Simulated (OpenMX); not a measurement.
## A series of single points on Cd

System: Cd (R-3m, 1 atom in the cell).
Method: Kohn-Sham DFT of a periodic cell, PBE, OpenMX 2013 PBE set, no spin polarisation (OpenMX 3.8.5).

The 7 runs differ only in the geometry, by an even scaling of the cell at fixed fractional positions. The structure derives from a Materials Project entry.

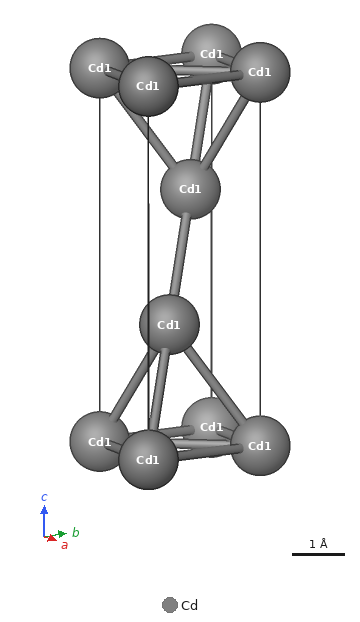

Figure 1. The structure of run 4 (ball-and-stick view of the cell 3 times as large as that of the calculation, set on its symmetry axes, seen slightly off an axis; atoms are numbered from 1 in the order of the input).

### Input of run 4
```
System.CurrrentDirectory             ./
System.Name                          Cd
DATA.PATH                            ./DFT_DATA13
level.of.stdout                      1
level.of.fileout                     1
Species.Number                       1
<Definition.of.Atomic.Species
  Cd  Cd7.0-s3p2d2           Cd_PBE13
Definition.of.Atomic.Species>

Atoms.Number                         1
Atoms.SpeciesAndCoordinates.Unit     FRAC
<Atoms.SpeciesAndCoordinates
    1  Cd    0.0000000000    0.0000000000    0.0000000000   6.000  6.000
Atoms.SpeciesAndCoordinates>

Atoms.UnitVectors.Unit               Ang
<Atoms.UnitVectors
     1.6080291515    0.9283960635    2.4492874100
    -1.6080291515    0.9283960635    2.4492874100
     0.0000000000   -1.8567921270    2.4492874100
Atoms.UnitVectors>

scf.XcType                           GGA-PBE
scf.SpinPolarization                 off
scf.ElectronicTemperature            580.226
scf.energycutoff                     260.0
scf.maxIter                          100
scf.EigenvalueSolver                 band
scf.Kgrid                            11 11 11
scf.Mixing.Type                      rmm-diisk
scf.Init.Mixing.Weight               0.05
scf.Min.Mixing.Weight                0.001
scf.Max.Mixing.Weight                0.3
scf.Mixing.History                   25
scf.Mixing.StartPulay                8
scf.criterion                        1.0e-8
scf.stress.tensor                    on
MD.Type                              nomd
```

Command:
```bash
openmx Cd.dat -nt 1 > Cd.std
```

Run 6 has the same physical settings and fractional positions; its lattice vectors (Å) are:
```
   1.629190    0.940613    2.481519
  -1.629190    0.940613    2.481519
   0.000000   -1.881226    2.481519
```

### Results, with one run withheld

```csv
run,volume per atom (Å³),"free energy per atom, from the lowest run given (meV)"
1,20.623,43.49
2,21.062,27.34
3,21.500,15.26
4,21.939,6.78
5,22.378,1.87
6,22.817,?
7,23.255,0.00
```

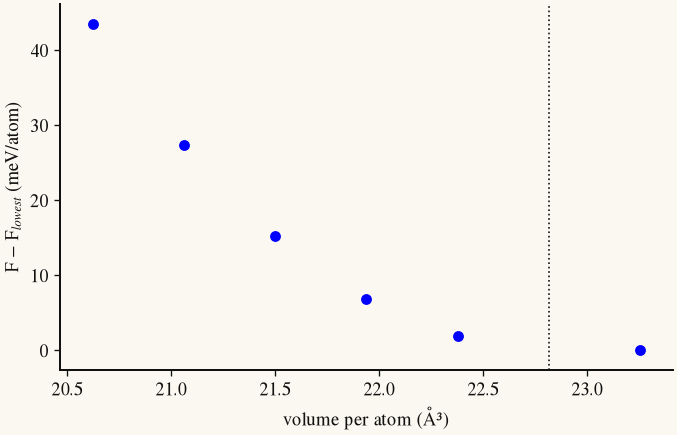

Figure 2. Free energy per atom of the runs given; the dotted line marks run 6.

What should run 6 give?

A cubic polynomial in V^(−2/3) (the Birch–Murnaghan form), fitted to the 6 runs given, misses them by at most 0.10 meV per atom. With x = V^(−2/3) − 0.12828 Å⁻², it reads F = 9.7842 + 4635.1 x + 5.3187e+05 x² + 2.4532e+06 x³ (meV per atom). At run 6 it gives −0.39 meV per atom, and the run itself gives −0.34. The fit has its minimum at 22.962 Å³ per atom, where V d²F/dV² gives 47.4 GPa. Cell shape and fractional positions are held, so this is the stiffness under even scaling; the relaxed bulk modulus wasn't computed.

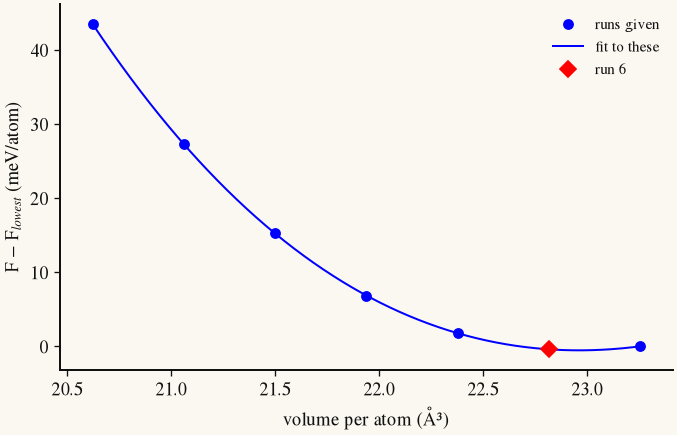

Figure 3. The fit and the withheld run.

### Some lines of the output (run 6)
```
[...]
  Cell_Volume =    153.974235037257 (Bohr^3)
        Total energy (Hartree) at MD = 1
   kloop=0
   kloop=1
   kloop=665
```

Notes: With a small basis of atomic orbitals these values can differ much from converged plane-wave results.

Cost: 7 timed runs behind this (PBE single point) took 32 to 41 s of wall time each (median 33 s), on one thread of Intel Xeon 6975P-C (Granite Rapids). The hosts were shared with other jobs, which can slow a run.
